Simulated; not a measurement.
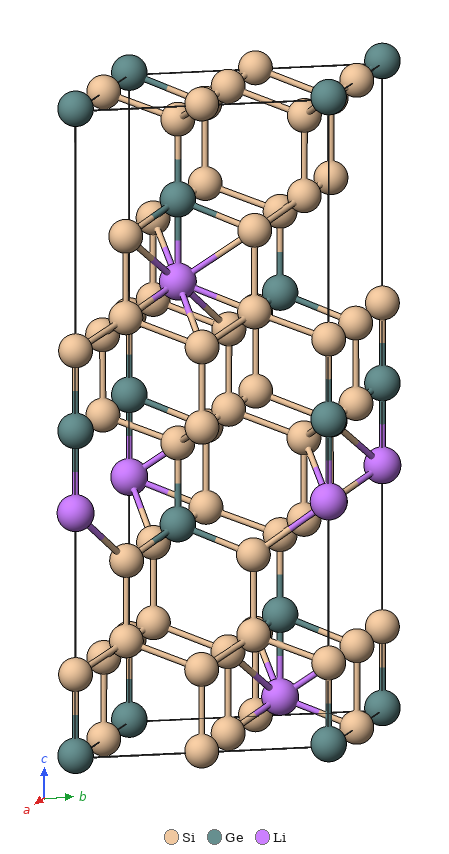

This ball-and-stick model is shown slightly off an axis. Lines trace the edges of the conventional unit cell.

Lattice parameters: a = 7.779 Å, b = 7.779 Å, c = 19.055 Å, α = 90.00°, β = 90.00°, γ = 120.00°.

Treated as bonds: Ge–Li up to 2.78 Å, Ge–Si up to 3.00 Å, Li–Si up to 3.11 Å, Si–Si up to 2.58 Å (cut-off distances).

The composition is LiSi14Ge2.

**What are the crystal system and the lattice centring?**

Rhombohedral (trigonal R) lattice; the crystal system is trigonal.

**What is Li bonded to?**

Nine Si and one Ge (about 2.4 to 2.8 Å to Si, 2.4 Å to Ge).

**Does the bonding give isolated units, chains, sheets or a framework?**

The bonds build a three-dimensional framework.

Starting structure: a structure listed in the Materials Project, repeated into a supercell with a point defect put in. Later steps of the study changed the cell or its atoms. It went into a calculation with the program.

The PBE path search behind this (17 atoms in its input) took 8.1 min on 4 threads of Intel Xeon Platinum 8259CL (Skylake/Cascade Lake), with a peak memory of 1.7 GiB. The host was shared with other jobs. The program was a development build.
